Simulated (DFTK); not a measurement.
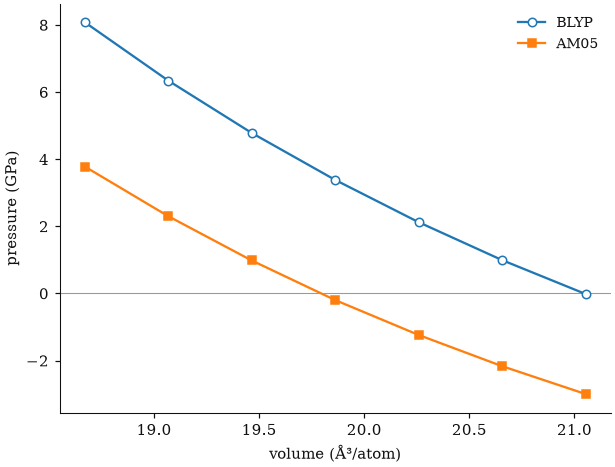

The plot gives the computed pressure against volume, with one curve for each functional, for BaF₂ (space group Fm-3m).

Computed with DFTK 0.8.2: plane-wave DFT, no spin polarisation; energies at scaled volumes of the given cell, shape and fractions fixed, counted from the fit's minimum, third-order Birch-Murnaghan fit. All runs: no spin polarisation.

| setting | value |
| --- | --- |
| k mesh | 5×5×5 |
| occupations | Fermi–Dirac |
| smearing width | 0.05 eV |

Settings that differ: BLYP: wave cutoff 1330 eV, potentials own-sr-pbe-nc; AM05: wave cutoff 1140 eV, potentials dojo-sr-pbesol-0.4-stringent.

### Order the curves by fitted equilibrium volume, smallest first.

AM05 19.795, BLYP 21.045 Å³/atom.

### Order the curves by fitted bulk modulus, smallest first.

BLYP 50.9, AM05 56.2 GPa.

Limits of the calculation: the fit and the printed pressures don't fully agree, or the minimum lies near the end of the range (BLYP).

The computed values:

BLYP:
```
volume (Å³/atom)  pressure (GPa)
           18.67            8.08
           19.07            6.34
           19.46            4.78
           19.86            3.38
           20.26            2.12
           20.66            0.99
           21.05           -0.02
```

AM05:
```
volume (Å³/atom)  pressure (GPa)
           18.67            3.78
           19.07            2.30
           19.46            0.98
           19.86           -0.20
           20.26           -1.24
           20.66           -2.17
           21.05           -3.00
```

Wall time of the runs with 3 atoms in the input: AM05 equation of state, 11 min on one thread of Intel Xeon Platinum 8375C (Ice Lake); BLYP equation of state, 22 min on one thread of Intel Xeon Platinum 8259CL (Skylake/Cascade Lake). Launch command: `julia --threads=1 run.jl`. The times give a sense of scale, and aren't a controlled comparison. The hosts were shared, so the times are rough.
